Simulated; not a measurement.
# Ti: geometry relaxation

The run: geometry relaxation of Ti (1 atom in the cell). Method and program: DFT PBE, scalar-relativistic, plane waves, PAW, no spin polarisation.

The structure derives from an entry of the Crystallography Open Database. Figures and captions count atoms from 1; the log counts them from 0 in places.

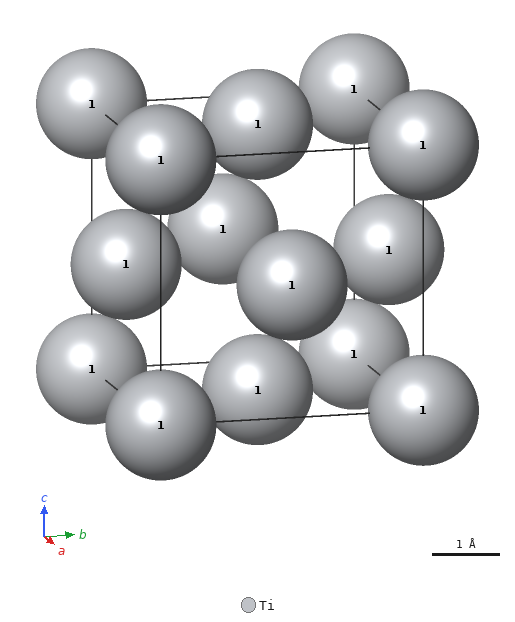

Figure 1. The starting structure (spheres-only view of the cell 4 times as large as that of the calculation, set on its symmetry axes, seen slightly off an axis; atoms are numbered from 1 in the order of the input). An atom can appear more than once, as a periodic image.

**Results in brief**

| quantity | value |
| --- | --- |
| outcome | converged |
| space group (tolerance 0.01 Å) | Fm-3m (225) |
| electrons treated | 12 |
| free energy | −2499.6129 eV |
| Fermi energy | 13.251 eV |
| gap on the k-point mesh | none (metallic) |
| pressure | 0.00 GPa |
| final volume | 17.38 Å³ |
| largest force (length of the vector) at the end | under 0.001 eV/Å |
| final cell | a = 2.908 Å, b = 2.908 Å, c = 2.908 Å, α = 60.00°, β = 60.00°, γ = 60.00° |
| hardware | 1 thread of Oxide Virtual Turin-like (Zen 5), 32 GiB of memory available, shared host |
| wall time | 16 s |
| peak memory | 0.38 GiB |

**Input file**
```yaml
crystal:
  lattice:
    - [0.0, 2.03, 2.03]
    - [2.03, 0.0, 2.03]
    - [2.03, 2.03, 0.0]
  atoms:
    - { symbol: Ti, position: [0.0, 0.0, 0.0] }
basis:
  ecutwfc: 420
kpoints:
  mp_grid: { grid: [18, 18, 18] }
hamiltonian:
  xc: pbe
scf:
  occupations: { method: gaussian, width: 0.1 }
output:
  forces: true
  stress: true
  eigenvalues: true
  write_density: true
  write_potential: true
  elf: true
  volumetric_format: npy
relax:
  adjacent_minimum: "off"
  f_tol: 0.005
  max_steps: 80
  cell: { stress_tol: 0.05 }
```

Launch command:
```bash
dft run input.yaml --threads 1 --pin off --max-ram 2560MiB --backend cpu --events-out ev --progress --plain --runs-dir out
```

**Log**
```
Engine: dft, x86_64-unknown-linux-gnu
Pseudopotentials: kind: paw
Pseudopotential: Ti, paw, valence charge 12, recommended cutoff 420 eV (normal), Ti.paw
Functional definition: PBE
  parameter kappa = 0.804
  parameter beta = 0.06672455060314922
  exchange = pbe_x(kappa = kappa, mu = beta*pi^2/3)
  correlation = pbe_c(beta = beta)
Crystal: 1 atoms, lattice volume = 16.731 Å³
Basis set: ecut = 420 eV, 331 PW (Γ), exchange–correlation on 40×40×40 points (8 copies of the dense FFT grid, shifted against one another)
Bands: 10, of which v1, the nominal top of the filled ones, is band 6 counted from 1 (5 counted from 0)
Symmetry: 48 space group operations
Space group: Fm-3m (ITA 225), of the structure as read, at distance tolerance 2.6e-5 Å
k-points: 195 of 5832
Non-local potential: Ti, projectors of the file, l = 0: 3, l = 1: 2, l = 2: 3, l = 3: 1
PAW form: soft (Blöchl's): semilocal exchange-correlation on the pseudo side does not see the compensation charge
PAW one-centre angular grid: Ti, 590 points (default); XC on 64 Gauss nodes
Initial density: superposition of atomic densities (neutral atoms: chi_scale 0, normalization atom), corrected by the library's trained network
Initial wavefunctions: pseudopotential atomic-orbital guess
Functional: x = pbe(κ = 0.804, μ = 0.2195149727645171), c = pbe(β = 0.06672455060314922)
SCF iter   1: F=—  HF=-2499.604109 eV  |F-HF|=—  |Δ(HF+E_count)|=         —  Δρ=2.54e-3  dr2=2.76e-4  ethr=1.77e-3  ⟨swp⟩=4.3  Hψ=10157  notcnv=0
preconditioner: auto → none  [metal: Δε(μ)=0.010 eV  Ē_g=4.281 eV  σ=0.100 eV  W_gap=0.06  n_scr=0 (ndim 8)  ℏωp=18.2 eV  f_vac=0.000  D(μ)=1.70/eV (n_scr^D=14)]
SCF iter   2: F=—  HF=-2499.604165 eV  |F-HF|=—  |Δ(HF+E_count)|=   5.56e-5  Δρ=1.28e-3  dr2=6.26e-5  ethr=2.30e-6  ⟨swp⟩=1.9  Hψ=3987  notcnv=0
SCF iter   3: F=—  HF=-2499.604272 eV  |F-HF|=—  |Δ(HF+E_count)|=   1.07e-4  Δρ=1.74e-4  dr2=3.44e-6  ethr=5.21e-7  ⟨swp⟩=2.1  Hψ=2376  notcnv=0
SCF iter   4: F=—  HF=-2499.604272 eV  |F-HF|=—  |Δ(HF+E_count)|=   6.46e-7  Δρ=4.57e-5  dr2=3.23e-7  ethr=2.87e-8  ⟨swp⟩=2.2  Hψ=2997  notcnv=0
iter 5 did not close the SCF: its close was put off for the readings that it lacked (scf_convergence_deferred on its scf_iter line)
SCF iter   5: F=-2499.604271 eV  HF=-2499.604271 eV  |F-HF|=9.73e-10  |Δ(HF+E_count)|=   7.49e-8  Δρ=4.83e-6  dr2=1.02e-9  ethr=2.69e-9  ⟨swp⟩=2.5  Hψ=2754  notcnv=0
SCF iter   6: F=-2499.604271 eV  HF=-2499.604271 eV  |F-HF|=2.07e-10  |Δ(HF+E_count)|=   1.25e-9  Δρ=1.48e-6  dr2=3.07e-10  ethr=8.53e-12  ⟨swp⟩=3.6  Hψ=8451  notcnv=0
SCF 1 converged in 6 iterations: F = -2499.604271 eV  dr2 = 3.07e-10
  greatest PAW one-centre occupation: 0.999 electrons in one spin orbital (limit 2), on the Ti atom at site 0 (counted from 0), in its partial waves of l = 0
relax step   1: F+E_penalty+E_count = -2499.60427143 eV  Δ(F+E_penalty+E_count) = +0.000e0 eV  max|allowed force component| = 0.000e0 eV/Å  Δτ_max = 0.0000 Å  P = +4.380 GPa  Ω = 16.731 Å³  (6 SCF iters, dr2 threshold 1.00e-7 eV, accepted)
Crystal: 1 atoms, lattice volume = 17.878 Å³
Basis set: ecut = 420 eV, 339 PW (Γ), exchange–correlation on 40×40×40 points (8 copies of the dense FFT grid, shifted against one another)
Initial density: handed on by an earlier stage of this run
Initial wavefunctions: those handed on with the density
iter 1 solved again at ethr=4.96e-6 eV; its pass at ethr=3.10e-3 eV (dr2=5.95e-4 eV) is discarded
SCF iter   1: F=—  HF=-2499.608284 eV  |F-HF|=—  |Δ(HF+E_count)|=         —  Δρ=1.83e-3  dr2=6.35e-4  ethr=4.96e-6  ⟨swp⟩=1.6  Hψ=13552  notcnv=0
preconditioner: auto → none  [metal: Δε(μ)=0.005 eV  Ē_g=3.986 eV  σ=0.100 eV  W_gap=0.03  n_scr=0 (ndim 8)  ℏωp=17.6 eV  f_vac=0.000  D(μ)=1.81/eV (n_scr^D=26)]
SCF iter   2: F=—  HF=-2499.608263 eV  |F-HF|=—  |Δ(HF+E_count)|=   2.11e-5  Δρ=1.11e-3  dr2=1.20e-4  ethr=4.96e-6  ⟨swp⟩=2.1  Hψ=2847  notcnv=0
SCF iter   3: F=—  HF=-2499.608273 eV  |F-HF|=—  |Δ(HF+E_count)|=   1.01e-5  Δρ=3.70e-4  dr2=8.89e-6  ethr=1.00e-6  ⟨swp⟩=2.9  Hψ=3169  notcnv=0
SCF iter   4: F=—  HF=-2499.608303 eV  |F-HF|=—  |Δ(HF+E_count)|=   2.99e-5  Δρ=3.93e-5  dr2=2.02e-7  ethr=7.41e-8  ⟨swp⟩=2.1  Hψ=2486  notcnv=0
SCF iter   5: F=-2499.608303 eV  HF=-2499.608303 eV  |F-HF|=2.50e-11  |Δ(HF+E_count)|=   1.50e-7  Δρ=1.96e-6  dr2=2.29e-10  ethr=8.33e-10  ⟨swp⟩=7.6  Hψ=10815  notcnv=0
SCF 2 converged in 5 iterations: F = -2499.608303 eV  dr2 = 2.29e-10
relax step   2: F+E_penalty+E_count = -2499.60830344 eV  Δ(F+E_penalty+E_count) = -4.032e-3 eV  max|allowed force component| = 0.000e0 eV/Å  Δτ_max = 0.0000 Å  P = -2.877 GPa  Ω = 17.878 Å³  energy of the carried Pulay correction = -1.093e-4 eV  (5 SCF iters, dr2 threshold 1.00e-7 eV, accepted)
Crystal: 1 atoms, lattice volume = 17.405 Å³
iter 1 solved again at ethr=9.85e-7 eV; its pass at ethr=3.10e-3 eV (dr2=1.18e-4 eV) is discarded
SCF iter   1: F=—  HF=-2499.612874 eV  |F-HF|=—  |Δ(HF+E_count)|=         —  Δρ=7.83e-4  dr2=1.14e-4  ethr=9.85e-7  ⟨swp⟩=1.8  Hψ=13452  notcnv=0
preconditioner: auto → none  [metal: Δε(μ)=0.006 eV  Ē_g=4.115 eV  σ=0.100 eV  W_gap=0.04  n_scr=0 (ndim 8)  ℏωp=17.8 eV  f_vac=0.000  D(μ)=1.76/eV (n_scr^D=14)]
SCF iter   2: F=—  HF=-2499.612863 eV  |F-HF|=—  |Δ(HF+E_count)|=   1.02e-5  Δρ=4.43e-4  dr2=1.83e-5  ethr=9.49e-7  ⟨swp⟩=2.0  Hψ=2805  notcnv=0
SCF iter   3: F=—  HF=-2499.612866 eV  |F-HF|=—  |Δ(HF+E_count)|=   2.67e-6  Δρ=1.53e-4  dr2=1.42e-6  ethr=1.52e-7  ⟨swp⟩=2.9  Hψ=3170  notcnv=0
SCF iter   4: F=-2499.612870 eV  HF=-2499.612870 eV  |F-HF|=5.18e-10  |Δ(HF+E_count)|=   4.02e-6  Δρ=1.43e-5  dr2=3.11e-8  ethr=8.33e-10  ⟨swp⟩=5.8  Hψ=11347  notcnv=0
SCF 3 converged in 4 iterations: F = -2499.612870 eV  dr2 = 3.11e-8
relax step   3: F+E_penalty+E_count = -2499.61287005 eV  Δ(F+E_penalty+E_count) = -4.567e-3 eV  max|allowed force component| = 0.000e0 eV/Å  Δτ_max = 0.0000 Å  P = -0.133 GPa  Ω = 17.405 Å³  energy of the carried Pulay correction = -6.511e-5 eV  (4 SCF iters, dr2 threshold 1.00e-7 eV, accepted)
Crystal: 1 atoms, lattice volume = 17.382 Å³
iter 1 solved again at ethr=7.96e-10 eV; its pass at ethr=3.10e-3 eV (dr2=9.56e-8 eV) is discarded
SCF iter   1: F=—  HF=-2499.612878 eV  |F-HF|=—  |Δ(HF+E_count)|=         —  Δρ=3.00e-5  dr2=1.20e-7  ethr=7.96e-10  ⟨swp⟩=2.0  Hψ=12805  notcnv=0
preconditioner: auto → none  [metal: Δε(μ)=0.010 eV  Ē_g=4.115 eV  σ=0.100 eV  W_gap=0.06  n_scr=0 (ndim 8)  ℏωp=17.8 eV  f_vac=0.000  D(μ)=1.76/eV (n_scr^D=14)]
SCF iter   2: F=—  HF=-2499.612881 eV  |F-HF|=—  |Δ(HF+E_count)|=   3.16e-6  Δρ=2.07e-5  dr2=3.87e-8  ethr=3.70e-10  ⟨swp⟩=4.9  Hψ=9781  notcnv=0
SCF iter   3: F=-2499.612881 eV  HF=-2499.612881 eV  |F-HF|=7.47e-9  |Δ(HF+E_count)|=   3.40e-8  Δρ=5.85e-6  dr2=2.83e-9  ethr=3.22e-10  ⟨swp⟩=7.4  Hψ=11149  notcnv=0
SCF 4 converged in 3 iterations: F = -2499.612881 eV  dr2 = 2.83e-9
relax step   4: F+E_penalty+E_count = -2499.61288117 eV  Δ(F+E_penalty+E_count) = -1.112e-5 eV  max|allowed force component| = 0.000e0 eV/Å  Δτ_max = 0.0000 Å  P = +0.005 GPa  Ω = 17.382 Å³  energy of the carried Pulay correction = -6.300e-5 eV  (3 SCF iters, dr2 threshold 4.44e-8 eV, accepted)
Initial wavefunctions: pseudopotential atomic-orbital guess (no wavefunctions were taken with the density)
iter 1 solved again at ethr=3.48e-8 eV; its pass at ethr=3.10e-3 eV (dr2=4.17e-6 eV) is discarded
SCF iter   1: F=—  HF=-2499.612919 eV  |F-HF|=—  |Δ(HF+E_count)|=         —  Δρ=1.76e-4  dr2=1.29e-7  ethr=3.48e-8  ⟨swp⟩=2.0  Hψ=14631  notcnv=0
SCF iter   2: F=—  HF=-2499.612932 eV  |F-HF|=—  |Δ(HF+E_count)|=   1.25e-5  Δρ=8.81e-5  dr2=3.37e-8  ethr=1.07e-9  ⟨swp⟩=1.8  Hψ=2357  notcnv=0
SCF iter   3: F=—  HF=-2499.612935 eV  |F-HF|=—  |Δ(HF+E_count)|=   3.08e-6  Δρ=1.11e-5  dr2=1.08e-8  ethr=2.81e-10  ⟨swp⟩=2.0  Hψ=2305  notcnv=0
SCF iter   4: F=—  HF=-2499.612935 eV  |F-HF|=—  |Δ(HF+E_count)|=   2.01e-8  Δρ=7.07e-7  dr2=2.23e-11  ethr=8.97e-11  ⟨swp⟩=2.4  Hψ=2928  notcnv=0
SCF iter   5: F=-2499.612935 eV  HF=-2499.612935 eV  |F-HF|=0.00e0  |Δ(HF+E_count)|=  8.14e-11  Δρ=9.20e-8  dr2=1.09e-12  ethr=1.00e-12  ⟨swp⟩=4.6  Hψ=6470  notcnv=0
SCF 5 converged in 5 iterations: F = -2499.612935 eV  dr2 = 1.09e-12
relax step   5: F+E_penalty+E_count = -2499.61293469 eV  Δ(F+E_penalty+E_count) = -5.352e-5 eV  max|allowed force component| = 0.000e0 eV/Å  Δτ_max = 0.0000 Å  P = +0.002 GPa  Ω = 17.382 Å³  stress off target by 2.34e-3 GPa  SCF on the basis re-selected at this cell (its energy is not comparable with the rows above)  (5 SCF iters)
```

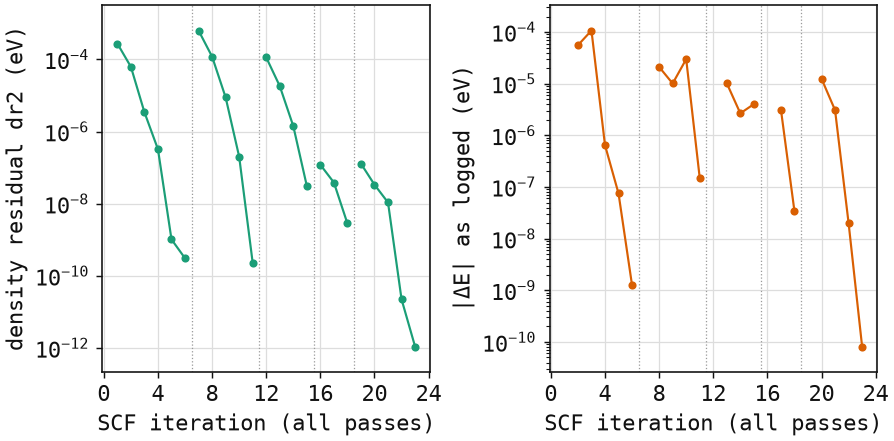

Figure 2. Convergence of the self-consistent field: density residual dr2 and size of the energy change against the SCF iteration. The dotted lines part the SCF passes of the relaxation: geometry steps, rejected trials and re-solves on a re-selected basis. The 5 passes take 3 to 6 iterations each, 23 in all.

```
basis re-selected at this cell: Δ(F+E_penalty+E_count) = -5.352e-5 eV, ΔP = -0.002 GPa vs the last step (what re-selecting the basis moved, of the pressure what is left beyond the Pulay correction that the steps carried, after the strain that the cell walked since its last selection, with what the two solves' SCF thresholds leave and, on support functions, any second-order correction that the steps lacked; it is no measure of the basis error at this ecutwfc). This SCF's stress stands 2.34e-3 GPa from its target on what of the cell is left free (relax.cell.stress_tol is 5.00e-2 GPa) and its largest allowed force component is 0.00e0 eV/Å (relax.f_tol is 5.00e-3 eV/Å): within both
SCF converged after 5 iterations
Free energy (F): -2499.612935 eV
Harris-Foulkes:  -2499.612935 eV  (|F-HF|=0.00e0)
Internal energy: -2499.604135 eV  (E = F + TS)
E sigma→0 (E₀):  -2499.608535 eV
Entropy (-TS):   -0.008800 eV (-8.800 meV/atom)
Fermi energy:    13.250681 eV
--- Per-component energies (eV) ---
  E_band       = -157.310689
  E_kinetic    = 272.479788
  E_local      = -813.258632  (includes V_loc(G=0)·N_el)
  E_nonlocal   = 8.135690
  E_hartree    = 334.084316
  E_xc         = -97.439344
  E_vxc        = -121.900940  (∫ρ·V_xc dr)
  E_paw        = -1047.616890  (= ΣΔE_a)
  E_vpaw       = -170.935363  (= ΣTr[D̂ρ^β])
  E_aug_tail   = 0.000104  (compensation charges beyond the density's cutoff)
  E_ewald      = -1155.989167
  E_smearing   = -0.008800  (= −TS)
  E_closure    = 0.000000  (closes the sum)
  Σ components = -2499.612935   (vs F -2499.612935, Δ=0.00e0)
--- Forces (eV/Å), atoms counted from 1 ---
  atom   1  Ti    -0.00000000     0.00000000    -0.00000000
  max |Σ_I F_I| component: 1.03e-32 eV/Å
--- Stress (GPa, compression-positive) ---
        0.002339       0.000000       0.000000
        0.000000       0.002339       0.000000
        0.000000       0.000000       0.002339
  P = ⅓ Tr σ = 0.0023 GPa (0.023 kbar)
--- Band table (eV; the first three rows and the last of 195) ---
  k-point 0: bands = ["-43.4161", "-19.2913", "-19.2913", "-19.2913", "7.1813", "14.1287", "14.1287", "14.1287", "15.7639", "15.7639"]
  k-point 1: bands = ["-43.4124", "-19.3123", "-19.2939", "-19.2939", "7.2812", "14.0664", "14.1652", "14.1652", "15.7401", "15.7401"]
  k-point 2: bands = ["-43.4018", "-19.3723", "-19.3015", "-19.3015", "7.5741", "13.8962", "14.2602", "14.2602", "15.6864", "15.6864"]
  k-point 194: bands = ["-43.2531", "-19.7570", "-19.6895", "-19.5360", "11.6879", "12.5947", "13.1708", "15.4442", "17.1089", "21.0568"]
--- Relaxed structure (4 steps of the walk, 4 accepted, 1 SCFs on fresh bases) ---
  F+E_penalty+E_count = -2499.61293469 eV   max|allowed force component| = 0.000e0 eV/Å   (the final SCF, on the basis selected at the relaxed cell)
  cell:  # Å, volume = 17.3824 Å³
    - [7.006136545231429e-35, 2.0560175226861, 2.0560175226861]
    - [2.0560175226861, -8.96467017037568e-34, 2.0560175226861]
    - [2.0560175226861, 2.0560175226861, 5.254602408923567e-35]
  atoms:
    - { symbol: Ti, position: [0.0, 0.0, 0.0] }
```

**Trajectory as extended XYZ (Å, eV, eV/Å), 5 frames, from step=1 to step=5**
```
1
Lattice="0.0000 2.0300 2.0300 2.0300 0.0000 2.0300 2.0300 2.0300 0.0000" Properties=species:S:1:pos:R:3:forces:R:3 step=1 energy=-2499.60427 pressure_GPa=4.38
Ti    0.0000    0.0000    0.0000    0.0000   0.0000   0.0000
1
Lattice="0.0000 2.0754 2.0754 2.0754 0.0000 2.0754 2.0754 2.0754 0.0000" Properties=species:S:1:pos:R:3:forces:R:3 step=2 energy=-2499.60830 pressure_GPa=-2.88
Ti    0.0000    0.0000    0.0000    0.0000   0.0000   0.0000
1
Lattice="0.0000 2.0569 2.0569 2.0569 0.0000 2.0569 2.0569 2.0569 0.0000" Properties=species:S:1:pos:R:3:forces:R:3 step=3 energy=-2499.61287 pressure_GPa=-0.13
Ti    0.0000    0.0000    0.0000    0.0000   0.0000   0.0000
1
Lattice="0.0000 2.0560 2.0560 2.0560 0.0000 2.0560 2.0560 2.0560 0.0000" Properties=species:S:1:pos:R:3:forces:R:3 step=4 energy=-2499.61288 pressure_GPa=0.00
Ti    0.0000    0.0000    0.0000    0.0000   0.0000   0.0000
1
Lattice="0.0000 2.0560 2.0560 2.0560 0.0000 2.0560 2.0560 2.0560 0.0000" Properties=species:S:1:pos:R:3:forces:R:3 step=5 energy=-2499.61294 pressure_GPa=0.00
Ti    0.0000    0.0000    0.0000    0.0000   0.0000   0.0000
```

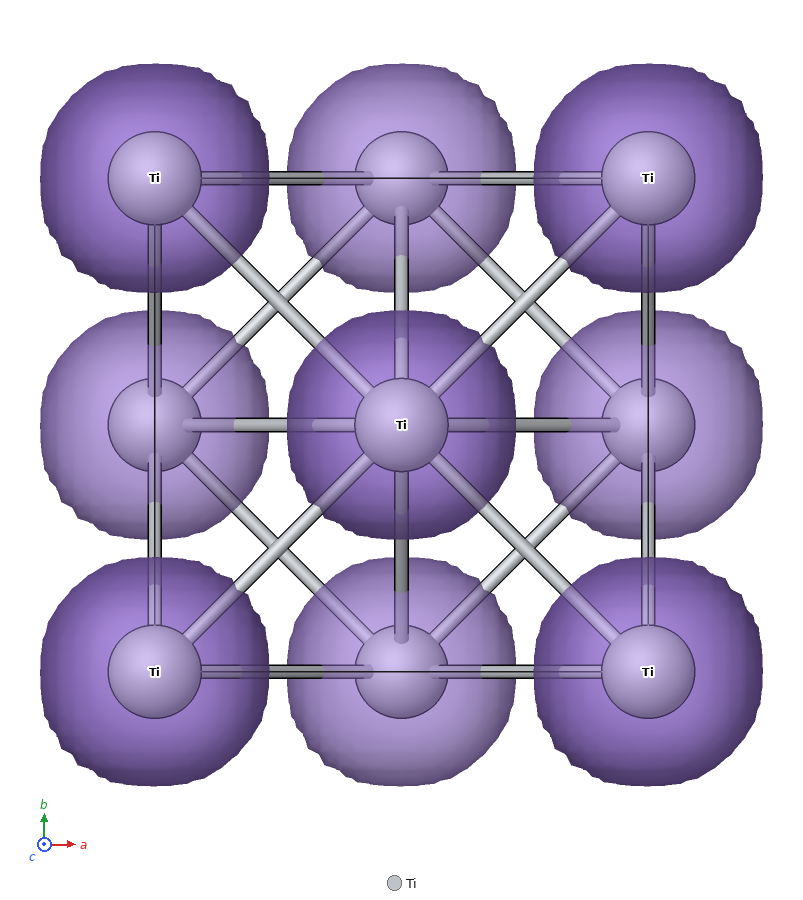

Figure 3. Isosurface of the valence pseudo-density at 0.4 e/Å³ (purple), seen along the c axis. Sticks mark near contacts. The outline is the cell set on symmetry axes. At this value the density breaks into separate islands; it holds about 75 % of the electrons treated as valence (semicore included). It is pinched off along the Ti–Ti (2.91 Å) contacts. On the grid the lowest density along these lines, outside the cores, is 0.19 e/Å³ (Ti–Ti, 2.91 Å). The fields are those of the smooth PAW valence density.

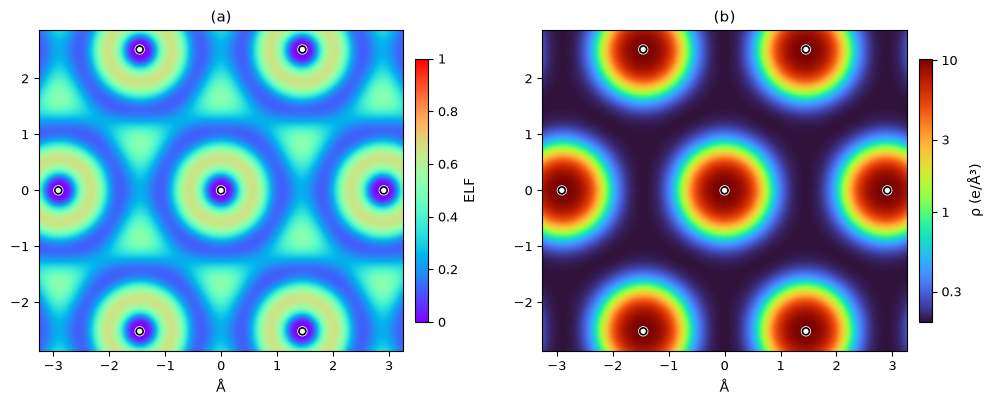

Figure 4. (a) electron localisation function; (b) valence pseudo-density on the (111) plane of the conventional cell. Circles mark the nuclei in the plane (Ti). The section cuts through Ti sites. Ti–Ti (2.91 Å): ρ is about 0.19 e/Å³ halfway; the ELF is about 0.25 at the midpoint (no localised pair between them). Away from the nuclei the density in this plane falls to 0.19 e/Å³ at its lowest. The strong features right at Ti lie inside the PAW spheres (semicore, d or f shells) and say nothing about bonding.

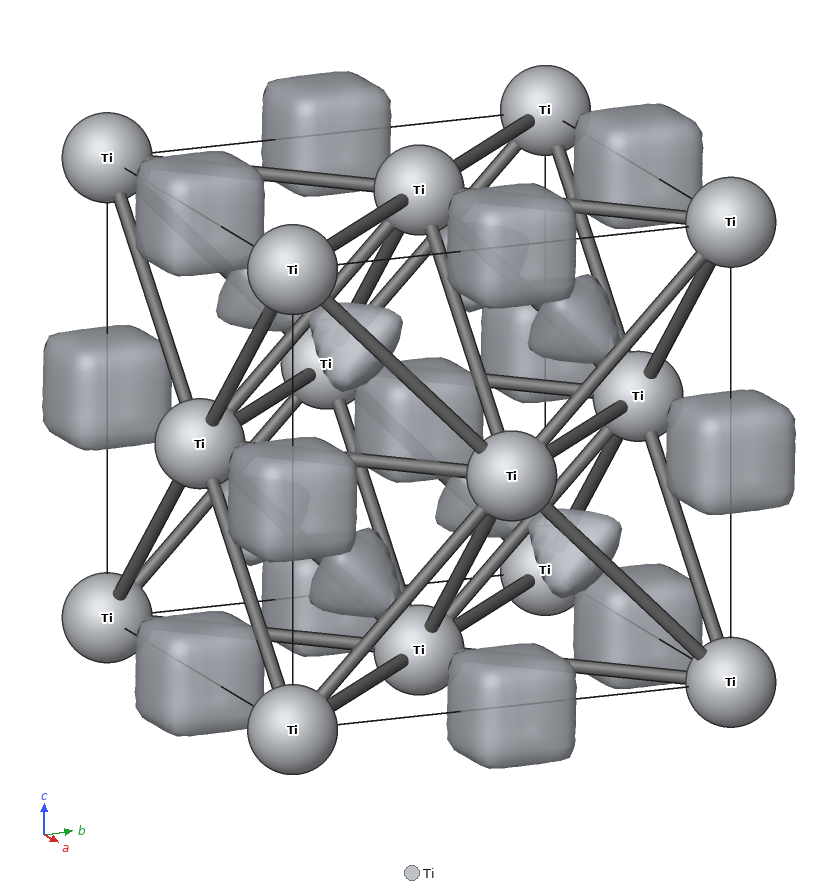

Figure 5. Isosurface of the ELF at 0.55 (grey), seen slightly off an axis. Core shells and regions of very low density are left out. Sticks mark near contacts. The outline is the cell set on symmetry axes. Along the contacts the grid gives the following. Ti–Ti (2.91 Å): the ELF is about 0.25 at the midpoint (no shared electron pair).
